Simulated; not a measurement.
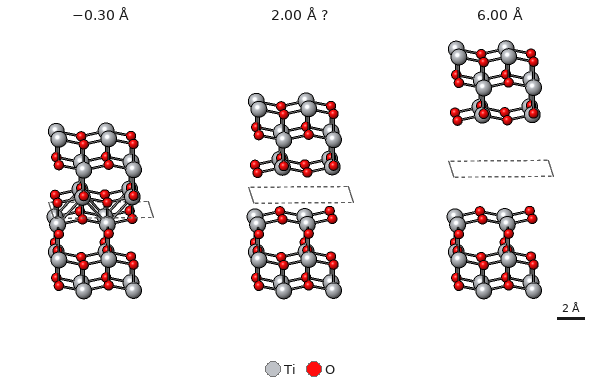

A scan of solid TiO2 (I4_1/amd): the crystal is pulled apart rigidly along the normal of the (0 0 1) plane of the conventional cell, at a cut between a plane of O below and one of O above, 1.58 Å apart. One cut stands in each cell, which starts 9.5 Å high; nothing is relaxed, and the dashed outline marks the cut. Style: ball-and-stick. Shown: the layers on both sides of the cut, from the side, nearly along the cut plane.

Method: DFT PBEsol, scalar-relativistic, plane waves, PAW. Set-up: plane-wave cutoff 420 eV; k-point mesh 7 × 7 × 3; occupations gaussian; smearing width 0.05 eV; no spin polarisation. Energies (free energies at the smearing named) are counted from the relaxed crystal.

```csv
opening (Å),ΔE per area (J/m²)
−0.30,1.530
−0.15,0.281
0.00,0.000
0.25,0.369
0.50,0.962
0.75,1.464
1.00,1.823
1.50,2.223
2.00,?
3.00,2.486
4.50,2.504
6.00,2.506
```

**Fill in the missing row.**

A straight line between the two neighbours gives 2.311 J/m². A cubic through the four nearest rows (1.00, 1.50, 3.00, 4.50) gives, with Lagrange weights, (−0.3571)(1.823) + (1.1111)(2.223) + (0.2778)(2.486) + (−0.0317)(2.504) = 2.430 J/m². The calculation gives 2.390 J/m², so the cubic is 0.040 J/m² too high and the straight line 0.079 J/m² too low, as the curve bends downwards here.

The whole profile:

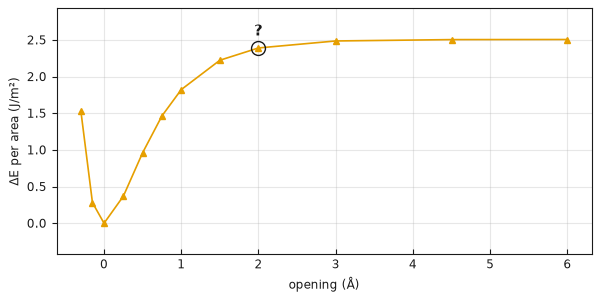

Timing: 12 of the runs behind this (PBEsol single point; inputs of 12 atoms) took 6.5 to 16 s of wall time each (median 9.8 s), on 2 threads of Intel Xeon Platinum 8259CL (Skylake/Cascade Lake). Launch command: `dft run input.yaml --threads 2 --pin off --max-ram 5120MiB --backend cpu --events-out ev --progress --plain --runs-dir out`. The hosts were shared, and the program was a development build.
